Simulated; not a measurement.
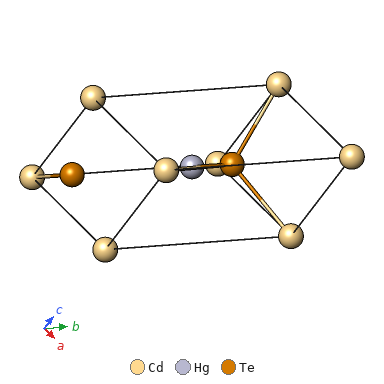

System: CdHgTe₂, space group R3m (No. 160). The picture shows the cell.

Structure:
```xyz
4
Lattice="2.2995 1.3276 7.4950 -2.2995 1.3276 7.4950 0.0000 -2.6552 7.4950" Properties=species:S:1:pos:R:3 pbc="T T T"
Cd    0.0000    0.0000   22.4792
Hg    0.0000    0.0000   11.2416
Te    0.0000    0.0000    2.8080
Te    0.0000    0.0000   14.0625
```

Calculation: one atom of a crystal moved along a line, all else fixed, by plane-wave density functional theory with PAW datasets, free energies less that of the undisturbed cell, pressure positive in compression; scalar-relativistic. Level: PBEsol, no spin polarisation.

- wave cutoff: 420 eV
- k mesh: 12×12×12
- occupations: Gaussian
- smearing width: 0.15 eV
- k shift: (0, 0, 0) (mesh steps)
- start: relaxed
- moved atom: 4
- direction: (0, 0, 1) (Cartesian unit vector)

What does the calculation give for the energy change, force along the direction (sum over moved atoms) and pressure against displacement? The displacement takes the values −0.20, −0.10, 0.00, 0.05, 0.15, 0.20 Å.

The energy rises on both sides of the starting structure, which is therefore the lowest of these points. The energy change is 0.1459 eV/cell at displacement −0.20 Å and 0.0963 eV/cell at 0.20 Å; the lowest computed point is at displacement 0.00 Å (0.0000 eV/cell). The force along the direction (sum over moved atoms) falls from 1.62 eV/Å at displacement −0.20 Å to −0.87 eV/Å at 0.20 Å, and changes sign near 0.00 Å. The pressure goes from 0.531 GPa at displacement −0.20 Å to 0.250 GPa at 0.20 Å, not monotonically, with a low of 0.001 GPa at 0.00 Å.

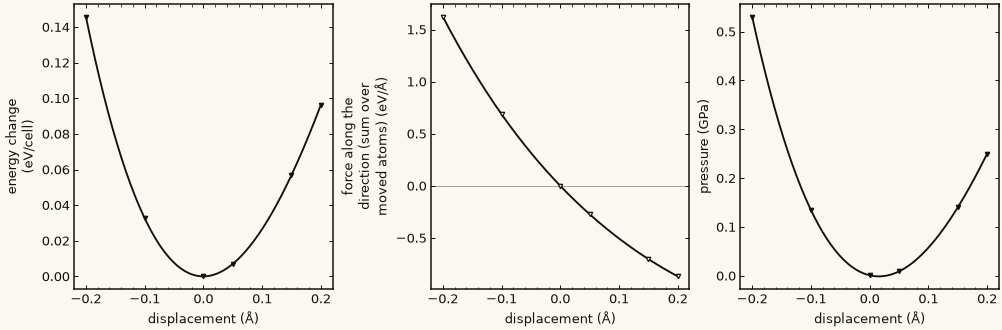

Cost: 6 of the runs behind this (PBEsol single point; inputs of 4 atoms) needed 24 to 26 s of wall time each (median 25 s), on one thread of AMD EPYC 9R45 (Zen 5). Launch command: `dft run input.yaml --threads 1 --pin off --max-ram 2560MiB --backend cpu --events-out ev --progress --plain --runs-dir out`. The hosts were shared with other jobs. The program was a development build.
